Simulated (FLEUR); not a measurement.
# Ni3Pt (Pm-3m) in FLEUR: notebook

Runs on Ni3Pt. Level: r2SCAN. Tasks: band structure, equation of state.

Everything below comes from runs of FLEUR MaX-R8.1 (later development tree). Logs are shortened: lines on timing, memory, paths and dates and some standing lists are left out, and cuts for length are marked.

## (1) The structure

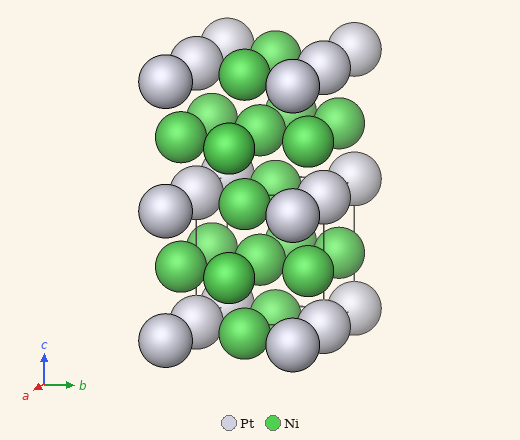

The structure, seen slightly off an axis (platinum light grey, nickel green).

The cell comes from a database or a generator and needn't be the stable form of this composition.

## (2) Band structure, r2SCAN, collinear spin, ferromagnetic start

inp.xml reads:

```xml
<?xml version="1.0" encoding="UTF-8" standalone="no"?>
<fleurInput fleurInputVersion="0.39">
   <comment>
      Ni3Pt                                                                                               
   </comment>
   <calculationSetup>
      <cutoffs Kmax="5.0" Gmax="15.5" GmaxXC="15.5" numbands="0"/>
      <scfLoop itmax="80" minDistance="0.0001" maxIterBroyd="30" imix="Anderson" alpha="0.05" precondParam="0.0" spinf="2.0" sdNocoIR="T"/>
      <coreElectrons ctail="F" frcor="F" kcrel="0" coretail_lmax="0"/>
      <xcFunctional name="LibXC" relativisticCorrections="F">
         <LibXCName exchange="mgga_x_r2scan" correlation="mgga_c_r2scan"/>
         <AuxGGA exchange="117" correlation="130"/>
      </xcFunctional>
      <magnetism jspins="2"/>
      <soc l_soc="F" theta="0.0" phi="0.0" spav="F"/>
      <expertModes spex="0" secvar="F"/>
      <geometryOptimization l_f="F" forcealpha="1.0" forcemix="BFGS" epsdisp="0.00001" epsforce="0.00001"/>
      <ldaU l_linMix="F" mixParam="0.05" spinf="1.0"/>
   </calculationSetup>
   <cell>
      <bzIntegration valenceElectrons="72.0" mode="hist" fermiSmearingEnergy="0.00183747">
         <kPointListSelection listName="default-1"/>
         <!-- k-points included here -->
         <xi:include xmlns:xi="http://www.w3.org/2001/XInclude" href="kpts.xml"> </xi:include>
[... 39 lines left out ...]
         <lo type="SCLO" l="0" n="3" eDeriv="0"/>
         <lo type="SCLO" l="1" n="3" eDeriv="0"/>
         <lo type="SCLO" l="1" n="3" eDeriv="1"/>
         <lo type="SCLO" l="2" n="3" eDeriv="2"/>
         <lo type="SCLO" l="3" n="4" eDeriv="2"/>
      </species>
   </atomSpecies>
   <atomGroups>
      <atomGroup species="Platinum (Pt)">
         <relPos label="                   1">.0000000000 .0000000000 .0000000000</relPos>
         <force calculate="T" relaxXYZ="TTT"/>
      </atomGroup>
      <atomGroup species="Nickel (Ni1.000">
         <relPos label="                   2">1.000/2.000 1.000/2.000 .0000000000</relPos>
         <relPos label="                   3">.0000000000 1.000/2.000 1.000/2.000</relPos>
         <relPos label="                   4">1.000/2.000 .0000000000 1.000/2.000</relPos>
         <force calculate="T" relaxXYZ="TTT"/>
      </atomGroup>
   </atomGroups>
   <output dos="F" band="F" slice="F">
      <checks vchk="F" cdinf="F"/>
      <bandDOS minEnergy="-.5*Htr" maxEnergy="0.5*Htr" sigma="0.015" storeEVData="T"/>
      <vacuumDOS vacdos="F" integ="F" star="F" nstars="0" locx1="0.0" locy1="0.0" locx2="0.0" locy2="0.0" nstm="0" tworkf="0.0"/>
      <unfoldingBand unfoldBand="F" supercellX="1" supercellY="1" supercellZ="1"/>
      <plotting iplot="0" polar="F">
         <plot TwoD="T" vec1="  1.0  0.0  0.0" vec2="  0.0  1.0  0.0" vec3="  0.0  0.0  1.0" zero="  0.0  0.0  0.0" file="plot"/>
      </plotting>
      <chargeDensitySlicing numkpt="0" minEigenval="0.0" maxEigenval="0.0" nnne="0" pallst="F"/>
      <specialOutput eonly="F"/>
      <moessbauerParams electricFieldGradient="T" isomerShift="T" coreHyperfine="T" valenceHyperfine="T"/>
      <magneticCircularDichroism mcd="F" energyLo="-10.0" energyUp="0.0"/>
   </output>
  <!-- We include the file relax.xml here to enable relaxations (see documentation) -->
  <xi:include xmlns:xi="http://www.w3.org/2001/XInclude" href="relax.xml"> <xi:fallback/> </xi:include>
</fleurInput>
```

crystal.txt reads:

```
Ni3Pt
&input cartesian=F /
3.6245667900  0.0000000000  0.0000000000
0.0000000000  3.6245667900  0.0000000000
0.0000000000  0.0000000000  3.6245667900
1.8897261246
1.0 1.0 1.0

4
78 0.0000000000  0.0000000000  0.0000000000
28 0.5000000000  0.5000000000  0.0000000000 : 1.000
28 0.0000000000  0.5000000000  0.5000000000 : 1.000
28 0.5000000000  0.0000000000  0.5000000000 : 1.000

&kpt div1=7 div2=7 div3=7 gamma=T /
```

inp.xml (bands) reads:

```
<?xml version="1.0" encoding="UTF-8" standalone="no"?>
<fleurInput fleurInputVersion="0.39">
   <comment>
      Ni3Pt                                                                                               
   </comment>
   <calculationSetup>
      <cutoffs Kmax="5.0" Gmax="15.5" GmaxXC="15.5" numbands="0"/>
      <scfLoop itmax="80" minDistance="0.0001" maxIterBroyd="30" imix="Anderson" alpha="0.05" precondParam="0.0" spinf="2.0" sdNocoIR="T"/>
      <coreElectrons ctail="F" frcor="F" kcrel="0" coretail_lmax="0"/>
      <xcFunctional name="LibXC" relativisticCorrections="F">
         <LibXCName exchange="mgga_x_r2scan" correlation="mgga_c_r2scan"/>
         <AuxGGA exchange="117" correlation="130"/>
      </xcFunctional>
      <magnetism jspins="2"/>
      <soc l_soc="F" theta="0.0" phi="0.0" spav="F"/>
      <expertModes spex="0" secvar="F"/>
      <geometryOptimization l_f="F" forcealpha="1.0" forcemix="BFGS" epsdisp="0.00001" epsforce="0.00001"/>
      <ldaU l_linMix="F" mixParam="0.05" spinf="1.0"/>
   </calculationSetup>
   <cell>
      <bzIntegration valenceElectrons="72.0" mode="hist" fermiSmearingEnergy="0.00183747">
         <kPointListSelection listName="path-1"/>
         <!-- k-points included here -->
         <xi:include xmlns:xi="http://www.w3.org/2001/XInclude" href="kpts.xml"> </xi:include>
      </bzIntegration>
[... 38 lines left out ...]
         <lo type="SCLO" l="0" n="3" eDeriv="0"/>
         <lo type="SCLO" l="1" n="3" eDeriv="0"/>
         <lo type="SCLO" l="1" n="3" eDeriv="1"/>
         <lo type="SCLO" l="2" n="3" eDeriv="2"/>
         <lo type="SCLO" l="3" n="4" eDeriv="2"/>
      </species>
   </atomSpecies>
   <atomGroups>
      <atomGroup species="Platinum (Pt)">
         <relPos label="                   1">.0000000000 .0000000000 .0000000000</relPos>
         <force calculate="T" relaxXYZ="TTT"/>
      </atomGroup>
      <atomGroup species="Nickel (Ni1.000">
         <relPos label="                   2">1.000/2.000 1.000/2.000 .0000000000</relPos>
         <relPos label="                   3">.0000000000 1.000/2.000 1.000/2.000</relPos>
         <relPos label="                   4">1.000/2.000 .0000000000 1.000/2.000</relPos>
         <force calculate="T" relaxXYZ="TTT"/>
      </atomGroup>
   </atomGroups>
   <output dos="F" band="T" slice="F">
      <checks vchk="F" cdinf="F"/>
      <bandDOS minEnergy="-.5*Htr" maxEnergy="0.5*Htr" sigma="0.015" storeEVData="T"/>
      <vacuumDOS vacdos="F" integ="F" star="F" nstars="0" locx1="0.0" locy1="0.0" locx2="0.0" locy2="0.0" nstm="0" tworkf="0.0"/>
      <unfoldingBand unfoldBand="F" supercellX="1" supercellY="1" supercellZ="1"/>
      <plotting iplot="0" polar="F">
         <plot TwoD="T" vec1="  1.0  0.0  0.0" vec2="  0.0  1.0  0.0" vec3="  0.0  0.0  1.0" zero="  0.0  0.0  0.0" file="plot"/>
      </plotting>
      <chargeDensitySlicing numkpt="0" minEigenval="0.0" maxEigenval="0.0" nnne="0" pallst="F"/>
      <specialOutput eonly="F"/>
      <moessbauerParams electricFieldGradient="T" isomerShift="T" coreHyperfine="T" valenceHyperfine="T"/>
      <magneticCircularDichroism mcd="F" energyLo="-10.0" energyUp="0.0"/>
   </output>
  <!-- We include the file relax.xml here to enable relaxations (see documentation) -->
  <xi:include xmlns:xi="http://www.w3.org/2001/XInclude" href="relax.xml"> <xi:fallback/> </xi:include>
</fleurInput>
```

Potentials or basis: all-electron, FLAPW.

Launch:

```console
$ inpgen -f crystal.txt -profile fastHighL
$ # inp.xml edited to the form shown
$ fleur_MPI
$ fleur_MPI   # second run, on inp.xml (bands)
```

The log of the run:

```text
Welcome to FLEUR        (www.flapw.de)
      MaX-Release 8.1          (www.max-centre.eu)
 func_ids         498         497         498         497
 MetaGGA potential functional detected - V_tau will be computed
 Auxiliary Potential for radial basis: exchange=         117  correlation=         130
The functional 'Re-regularized SCAN exchange by Furness et al' is an exchange functional, it belongs to the 'MGGA' family and is defined in the reference(s):
[1] J. W. Furness, A. D. Kaplan, J. Ning, J. P. Perdew, and J. Sun.,  J. Phys. Chem. Lett. 11, 8208-8215 (2020)
[2] J. W. Furness, A. D. Kaplan, J. Ning, J. P. Perdew, and J. Sun.,  J. Phys. Chem. Lett. 11, 9248-9248 (2020)
The functional 'Re-regularized SCAN correlation by Furness et al' is a correlation functional, it belongs to the 'MGGA' family and is defined in the reference(s):
[1] J. W. Furness, A. D. Kaplan, J. Ning, J. P. Perdew, and J. Sun.,  J. Phys. Chem. Lett. 11, 8208-8215 (2020)
[2] J. W. Furness, A. D. Kaplan, J. Ning, J. P. Perdew, and J. Sun.,  J. Phys. Chem. Lett. 11, 9248-9248 (2020)
 Using same functional for VXC and EXC

 ========== k-point set info ==========
 Selected k-point list: default-1
 k-point list type: mesh
 7 x 7 x 7
 Number of k points: 20

 ------------Calculation Setup---------------------------
 Number of MPI-tasks      :            1
 Number of PE/node        :            1
 Number of OMP-threads    :            1
 Most efficient MPI parallelization for:
           1           2           4           5          10          20
 Additional eigenvalue parallelization possible
 Number of basis functions:          831
 Approximate size of matrices (H+S) per k-point:         0.010 GB
 --------------------------------------------------------
The functional 'Hammer, Hansen, and Norskov' is an exchange functional, it belongs to the 'GGA' family and is defined in the reference(s):
[... 6 lines left out ...]
 Reset of history
 Reset of history
 Iteration:     1   Distance:      71.49311230 me/bohr^3
The functional 'Hammer, Hansen, and Norskov' is an exchange functional, it belongs to the 'GGA' family and is defined in the reference(s):
[1] B. Hammer, L. B. Hansen, and J. K. Nørskov.,  Phys. Rev. B 59, 7413 (1999)
The functional 'Perdew, Burke & Ernzerhof' is a correlation functional, it belongs to the 'GGA' family and is defined in the reference(s):
[1] J. P. Perdew, K. Burke, and M. Ernzerhof.,  Phys. Rev. Lett. 77, 3865 (1996)
[2] J. P. Perdew, K. Burke, and M. Ernzerhof.,  Phys. Rev. Lett. 78, 1396 (1997)
 Using same functional for VXC and EXC
 Iteration:     2   Distance:      56.36114114 me/bohr^3
The functional 'Hammer, Hansen, and Norskov' is an exchange functional, it belongs to the 'GGA' family and is defined in the reference(s):
[1] B. Hammer, L. B. Hansen, and J. K. Nørskov.,  Phys. Rev. B 59, 7413 (1999)
The functional 'Perdew, Burke & Ernzerhof' is a correlation functional, it belongs to the 'GGA' family and is defined in the reference(s):
[1] J. P. Perdew, K. Burke, and M. Ernzerhof.,  Phys. Rev. Lett. 77, 3865 (1996)
[2] J. P. Perdew, K. Burke, and M. Ernzerhof.,  Phys. Rev. Lett. 78, 1396 (1997)
 Using same functional for VXC and EXC
 Iteration:     3   Distance:      51.21542752 me/bohr^3
The functional 'Hammer, Hansen, and Norskov' is an exchange functional, it belongs to the 'GGA' family and is defined in the reference(s):
[1] B. Hammer, L. B. Hansen, and J. K. Nørskov.,  Phys. Rev. B 59, 7413 (1999)
The functional 'Perdew, Burke & Ernzerhof' is a correlation functional, it belongs to the 'GGA' family and is defined in the reference(s):
[1] J. P. Perdew, K. Burke, and M. Ernzerhof.,  Phys. Rev. Lett. 77, 3865 (1996)
[2] J. P. Perdew, K. Burke, and M. Ernzerhof.,  Phys. Rev. Lett. 78, 1396 (1997)
 Using same functional for VXC and EXC
 Iteration:     4   Distance:      45.08628315 me/bohr^3
The functional 'Hammer, Hansen, and Norskov' is an exchange functional, it belongs to the 'GGA' family and is defined in the reference(s):
[1] B. Hammer, L. B. Hansen, and J. K. Nørskov.,  Phys. Rev. B 59, 7413 (1999)
The functional 'Perdew, Burke & Ernzerhof' is a correlation functional, it belongs to the 'GGA' family and is defined in the reference(s):
[1] J. P. Perdew, K. Burke, and M. Ernzerhof.,  Phys. Rev. Lett. 77, 3865 (1996)
[2] J. P. Perdew, K. Burke, and M. Ernzerhof.,  Phys. Rev. Lett. 78, 1396 (1997)
 Using same functional for VXC and EXC
 Iteration:     5   Distance:      14.87521278 me/bohr^3
The functional 'Hammer, Hansen, and Norskov' is an exchange functional, it belongs to the 'GGA' family and is defined in the reference(s):
[1] B. Hammer, L. B. Hansen, and J. K. Nørskov.,  Phys. Rev. B 59, 7413 (1999)
The functional 'Perdew, Burke & Ernzerhof' is a correlation functional, it belongs to the 'GGA' family and is defined in the reference(s):
[1] J. P. Perdew, K. Burke, and M. Ernzerhof.,  Phys. Rev. Lett. 77, 3865 (1996)
[2] J. P. Perdew, K. Burke, and M. Ernzerhof.,  Phys. Rev. Lett. 78, 1396 (1997)
 Using same functional for VXC and EXC
 Iteration:     6   Distance:       8.13139782 me/bohr^3
The functional 'Hammer, Hansen, and Norskov' is an exchange functional, it belongs to the 'GGA' family and is defined in the reference(s):
[1] B. Hammer, L. B. Hansen, and J. K. Nørskov.,  Phys. Rev. B 59, 7413 (1999)
The functional 'Perdew, Burke & Ernzerhof' is a correlation functional, it belongs to the 'GGA' family and is defined in the reference(s):
[1] J. P. Perdew, K. Burke, and M. Ernzerhof.,  Phys. Rev. Lett. 77, 3865 (1996)
[2] J. P. Perdew, K. Burke, and M. Ernzerhof.,  Phys. Rev. Lett. 78, 1396 (1997)
 Using same functional for VXC and EXC
[... 110 lines left out ...]
[2] J. P. Perdew, K. Burke, and M. Ernzerhof.,  Phys. Rev. Lett. 78, 1396 (1997)
 Using same functional for VXC and EXC
 Iteration:    23   Distance:       0.00170631 me/bohr^3
The functional 'Hammer, Hansen, and Norskov' is an exchange functional, it belongs to the 'GGA' family and is defined in the reference(s):
[1] B. Hammer, L. B. Hansen, and J. K. Nørskov.,  Phys. Rev. B 59, 7413 (1999)
The functional 'Perdew, Burke & Ernzerhof' is a correlation functional, it belongs to the 'GGA' family and is defined in the reference(s):
[1] J. P. Perdew, K. Burke, and M. Ernzerhof.,  Phys. Rev. Lett. 77, 3865 (1996)
[2] J. P. Perdew, K. Burke, and M. Ernzerhof.,  Phys. Rev. Lett. 78, 1396 (1997)
 Using same functional for VXC and EXC
 Iteration:    24   Distance:       0.00047348 me/bohr^3
The functional 'Hammer, Hansen, and Norskov' is an exchange functional, it belongs to the 'GGA' family and is defined in the reference(s):
[1] B. Hammer, L. B. Hansen, and J. K. Nørskov.,  Phys. Rev. B 59, 7413 (1999)
The functional 'Perdew, Burke & Ernzerhof' is a correlation functional, it belongs to the 'GGA' family and is defined in the reference(s):
[1] J. P. Perdew, K. Burke, and M. Ernzerhof.,  Phys. Rev. Lett. 77, 3865 (1996)
[2] J. P. Perdew, K. Burke, and M. Ernzerhof.,  Phys. Rev. Lett. 78, 1396 (1997)
 Using same functional for VXC and EXC
 Iteration:    25   Distance:       0.00016763 me/bohr^3
The functional 'Hammer, Hansen, and Norskov' is an exchange functional, it belongs to the 'GGA' family and is defined in the reference(s):
[1] B. Hammer, L. B. Hansen, and J. K. Nørskov.,  Phys. Rev. B 59, 7413 (1999)
The functional 'Perdew, Burke & Ernzerhof' is a correlation functional, it belongs to the 'GGA' family and is defined in the reference(s):
[1] J. P. Perdew, K. Burke, and M. Ernzerhof.,  Phys. Rev. Lett. 77, 3865 (1996)
[2] J. P. Perdew, K. Burke, and M. Ernzerhof.,  Phys. Rev. Lett. 78, 1396 (1997)
 Using same functional for VXC and EXC
 Iteration:    26   Distance:       0.00012507 me/bohr^3
The functional 'Hammer, Hansen, and Norskov' is an exchange functional, it belongs to the 'GGA' family and is defined in the reference(s):
[1] B. Hammer, L. B. Hansen, and J. K. Nørskov.,  Phys. Rev. B 59, 7413 (1999)
The functional 'Perdew, Burke & Ernzerhof' is a correlation functional, it belongs to the 'GGA' family and is defined in the reference(s):
[1] J. P. Perdew, K. Burke, and M. Ernzerhof.,  Phys. Rev. Lett. 77, 3865 (1996)
[2] J. P. Perdew, K. Burke, and M. Ernzerhof.,  Phys. Rev. Lett. 78, 1396 (1997)
 Using same functional for VXC and EXC
 Iteration:    27   Distance:       0.00004910 me/bohr^3

 ********************************************************************
 Run finished successfully
 Stop message:
   all done
 ********************************************************************
```

Run time: 6.7 min. Hardware: 1 thread of AMD EPYC 7R43 (Zen 3), shared host; peak memory 0.15 GiB.

What came out:

```yaml
Free_energy: -626079.0460 eV
Band_gap_along_the_path: none (metal or under the smearing width)
Net_moment: 2.90 μB per cell
Site_moments: Pt +0.35; Ni +0.94 μB
Valence_electrons_inside_the_program's_atomic_spheres: Pt 16.85; Ni 16.22 (radii Pt 2.53, Ni 1.96 bohr)
```

Levels at the corners of the path, in eV from the Fermi level:
Spin up:
| point | band 33 | band 34 | band 35 | band 36 | band 37 | band 38 | band 39 | band 40 | band 41 | band 42 |
| --- | --- | --- | --- | --- | --- | --- | --- | --- | --- | --- |
| Γ | -0.70 | -0.70 | -0.41 | -0.41 | -0.41 | 2.19 | 2.19 | 2.19 | 8.28 | 10.58 |
| X | -1.96 | -1.80 | -1.54 | -1.27 | -1.21 | -0.45 | 7.48 | 7.48 | 8.56 | 8.56 |
| M | -2.24 | -2.08 | -1.90 | -1.90 | 0.27 | 0.27 | 0.81 | 2.02 | 10.34 | 11.62 |
| Γ | -0.70 | -0.70 | -0.41 | -0.41 | -0.41 | 2.19 | 2.19 | 2.19 | 8.28 | 10.58 |
| R | -0.85 | -0.83 | -0.83 | -0.83 | -0.71 | -0.40 | -0.40 | -0.40 | 4.27 | 6.60 |
| X | -1.96 | -1.80 | -1.54 | -1.27 | -1.21 | -0.45 | 7.48 | 7.48 | 8.56 | 8.56 |
| M | -2.24 | -2.08 | -1.90 | -1.90 | 0.27 | 0.27 | 0.81 | 2.02 | 10.34 | 11.62 |
| R | -0.85 | -0.83 | -0.83 | -0.83 | -0.71 | -0.40 | -0.40 | -0.40 | 4.27 | 6.60 |
Spin down:
| point | band 31 | band 32 | band 33 | band 34 | band 35 | band 36 | band 37 | band 38 |
| --- | --- | --- | --- | --- | --- | --- | --- | --- |
| Γ | 0.06 | 0.41 | 0.41 | 0.41 | 1.03 | 1.03 | 1.03 | 1.95 |
| X | -0.90 | -0.90 | -0.69 | -0.69 | -0.61 | -0.53 | 0.41 | 1.02 |
| M | -1.38 | -1.38 | -0.58 | -0.58 | -0.50 | -0.46 | 1.29 | 1.29 |
| Γ | 0.06 | 0.41 | 0.41 | 0.41 | 1.03 | 1.03 | 1.03 | 1.95 |
| R | -0.57 | -0.57 | 0.03 | 0.03 | 0.03 | 0.31 | 0.31 | 0.31 |
| X | -0.90 | -0.90 | -0.69 | -0.69 | -0.61 | -0.53 | 0.41 | 1.02 |
| M | -1.38 | -1.38 | -0.58 | -0.58 | -0.50 | -0.46 | 1.29 | 1.29 |
| R | -0.57 | -0.57 | 0.03 | 0.03 | 0.03 | 0.31 | 0.31 | 0.31 |

Core levels (eV from the Fermi level):
```tsv
atom	levels
1 Pt	1s1/2 -78314.7, 2s1/2 -13744.4, 2p1/2 -13170.0, 2p3/2 -11440.9, 3s1/2 -3225.7, 3p1/2 -2968.6, 3p3/2 -2588.4, 4s1/2 -690.7, 3d3/2 -2161.6, 3d5/2 -2079.7, 4p1/2 -581.7, 4p3/2 -491.2, 4d3/2 -313.0, 4d5/2 -296.1, 4f5/2 -68.5, 4f7/2 -65.1
2 Ni	1s1/2 -8203.2, 2s1/2 -973.8, 2p1/2 -848.0, 2p3/2 -830.5
3 Ni	1s1/2 -8203.2, 2s1/2 -973.8, 2p1/2 -848.0, 2p3/2 -830.5
4 Ni	1s1/2 -8203.2, 2s1/2 -973.8, 2p1/2 -848.0, 2p3/2 -830.5
```

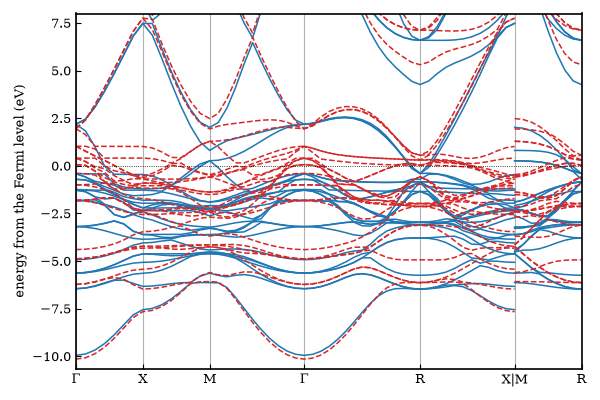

Bands along the path; spin up solid blue, spin down dashed red. Deeper bands lie below the picture.

Caveat: the meta-GGA is that of a development version, with a GGA for the radial functions and cores and without core tails; spin-orbit coupling is left out, which moves the levels of the heavy elements.

(Continued in part 2 of 2.)
